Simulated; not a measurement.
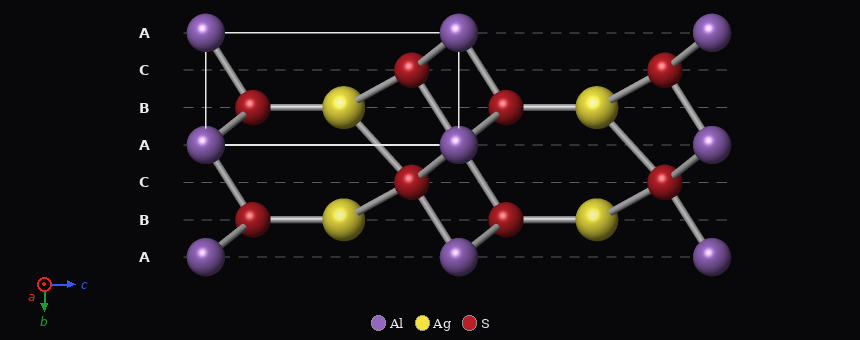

Projection along an edge of the hexagonal mesh, stacking direction c to the right. The dashed lines mark the three columns A (0, 0), B (1/3, 2/3) and C (2/3, 1/3). The sequence starts with the first layer at or above the cell's origin.

System AlAgS2; source of the atomic positions: a calculation's input that goes back to an entry of the Crystallography Open Database (an earlier step may have relaxed or displaced it).

Give the sequence of layers in one repeat, with element and column.

Answer. Al(A) – S(B) – Ag(B) – S(C) (four layers in 6.84 Å).

How are the S layers alone stacked?

Answer. S layers alone: BC, the hexagonal type.

Which positions between or in the S layers do the other atoms fill?

Answer. Ag: one tetrahedral site; Al: one octahedral site (per hexagonal cell).

The run behind this (4 atoms in its input) needed 69 s (wall time) on one thread (processor not recorded). The program was a development build.
